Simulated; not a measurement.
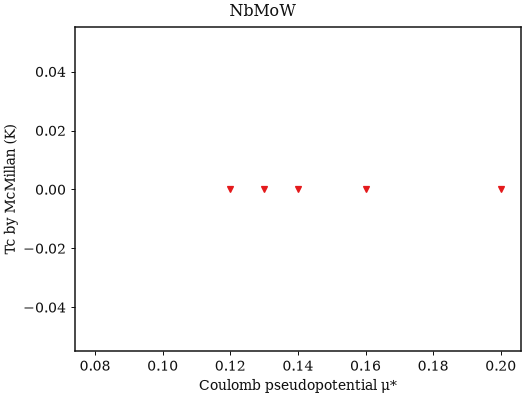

The figure shows the Tc by McMillan against Coulomb pseudopotential μ* for NbMoW, space group Fmm2 (No. 42).

Structure:
```xyz
3
Lattice="0.0000 2.2547 6.7353 1.5875 0.0000 6.7353 1.5875 2.2547 0.0000" Properties=species:S:1:pos:R:3 pbc="T T T"
Mo    1.5875    2.2547    0.0343
Nb    1.5875    2.2547    4.4958
W     1.5875    2.2547    8.9406
```

How it was computed, with an electronic-structure code: plane-wave density functional theory, PAW datasets, Methfessel-Paxton smearing 0.2 eV: electron-phonon coupling from a displaced supercell and closed forms of the transition temperature against the Coulomb pseudopotential; spin fluctuations left out. Level: PBEsol, no spin polarisation.

- PAW set: soft_2
- wave cutoff: 420 eV
- k mesh: 14×14×14
- supercell: (2, 2, 2)
- fine mesh: 28×28×28

The Tc by Allen–Dynes equals the Tc by McMillan.

The points at Coulomb pseudopotential μ* 0.08 and 0.10 are left out of the plot. What values does the calculation give there?

| Coulomb pseudopotential μ* | Tc by McMillan (K) |
| --- | --- |
| 0.08 | 0.04 |
| 0.10 | 0.01 |

Keep in mind: no spin-orbit coupling, which matters for these elements; not converged in the fine mesh; small supercell, couplings not converged in it.

Time and hardware: the PBEsol phonon run behind this took 29 min of wall time on 8 threads of Intel Xeon Platinum 8488C (Sapphire Rapids), with a peak memory of 13 GiB. Launch command: `dft run input.yaml --threads 8 --pin off --max-ram 15360MiB --backend cpu --events-out ev --progress --plain --runs-dir out`. The host was shared, so the time is rough. The program was a development build.
